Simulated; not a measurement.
# SiO₂: what the fields show

```
Si O
1.0
     6.91114    0.00000    0.00000
     0.00000    6.91114    0.00000
     0.00000    0.00000    6.42082
Si O
5 10
Direct
  0.26941 0.00000 0.11933
  0.00000 0.73059 0.88067
  0.00000 0.26941 0.88067
  0.73059 0.00000 0.11933
  0.00000 0.00000 0.50000
  0.19173 0.00000 0.35643
  0.00000 0.80827 0.64357
  0.00000 0.19173 0.64357
  0.80827 0.00000 0.35643
  0.19122 0.19122 0.00000
  0.19122 0.80878 0.00000
  0.80878 0.19122 0.00000
  0.80878 0.80878 0.00000
  0.50000 0.00000 0.12051
  0.00000 0.50000 0.87949
```

Space group P-4m2; a cell that goes back to a database of computed crystals (as listed there, or changed since), not necessarily the ambient phase.

All numbers below come from DFT r2SCAN, scalar-relativistic, plane waves, PAW.

Core electrons are frozen (PAW), and the valence fields are smoothed inside the atomic spheres.

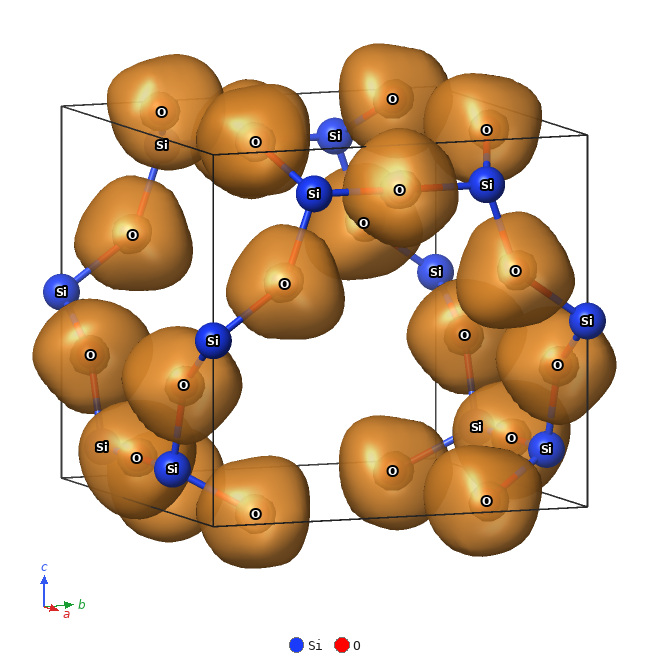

Figure 1. Isosurface of the ELF at 0.65 (orange), seen slightly off an axis. Only the valence region is drawn (cores and ρ < 0.01 e/Å³ removed). Sticks mark near contacts.

### Where are the electrons localised?

The ELF exceeds this value in ten regions on O in which the atom's valence shell and bonds are merged, counted in one cell of 15 atoms. Any copies at cell faces, edges or corners count once.


Si–O (1.59 Å): the ELF peaks at about 0.85 between the atoms (a short, strongly polar bond).

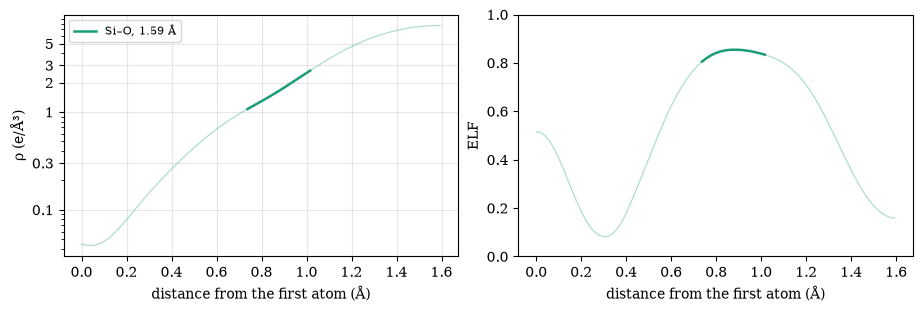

Figure 2. Valence electron density and ELF along straight lines between neighbouring atoms. Thin, pale parts lie inside the atomic spheres.

### What kind of bonding do the profiles show?

Si–O (1.59 Å): ρ at the midpoint is about 1.3 e/Å³; the ELF peaks at about 0.85 between the atoms (a short, strongly polar bond).

### Does the calculation make it a metal, or give it a gap?

It is gapped, with a Kohn–Sham gap of 6.4 eV on the k-point mesh, an upper bound to the gap of this method.

Timing: the r2SCAN single point behind this (15 atoms in its input) took 67 s of wall time on 4 threads of virtual AMD Turin (Zen 5), with a peak memory of 2.4 GiB. Command: `dft run input.yaml --threads 4 --pin off --max-ram 10240MiB --backend cpu --events-out ev --progress --plain --runs-dir out`. The host was shared, and the program was a development build.
